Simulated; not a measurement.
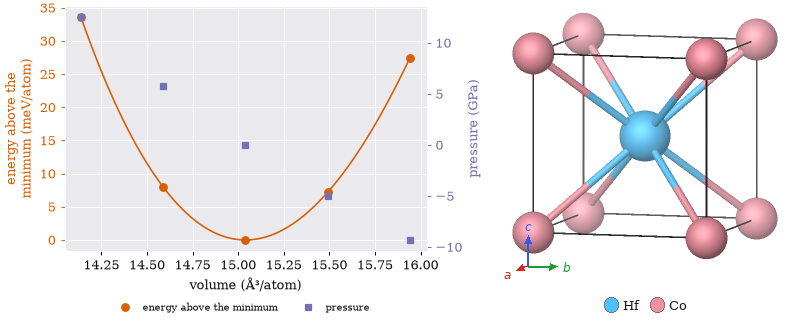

Plotted: energy above the minimum and pressure against volume for HfCo, space group Pm-3m (No. 221). The conventional cell is drawn beside the plot.

Cell as given: a = 3.110 Å, b = 3.110 Å, c = 3.110 Å, α = 90.00°, β = 90.00°, γ = 90.00°; 2 atoms.

Calculation: third-order Birch-Murnaghan fit to density functional energies at scaled volumes of the given relaxed cell, shape and atoms relaxed at each volume (as far as symmetry leaves them free); energies count from the fitted minimum; plane waves with PAW datasets, Γ-centred k mesh. Level: PBEsol, no spin polarisation.

- wave cutoff: 420 eV
- k mesh: 14×14×14
- occupations: Gaussian
- smearing width: 0.1 eV

Give the values behind the plot as a table.

| volume (Å³/atom) | energy above the minimum (meV/atom) | pressure (GPa) |
| --- | --- | --- |
| 14.138 | 33.6 | 12.53 |
| 14.589 | 8.0 | 5.80 |
| 15.040 | 0.0 | 0.00 |
| 15.492 | 7.2 | −5.00 |
| 15.943 | 27.5 | −9.31 |

Note: no spin polarisation, a magnetic state may lie lower.

Wall times with 2 atoms in the input, where recorded: PBEsol single point (4 runs), 9 to 12 s each on one thread of Arm Neoverse N1; PBEsol cell relaxation, 15 s on 2 threads of Intel Xeon Platinum 8488C (Sapphire Rapids). Each time covers all that its run computed. The hosts were shared, so the times are rough. The program was a development build.
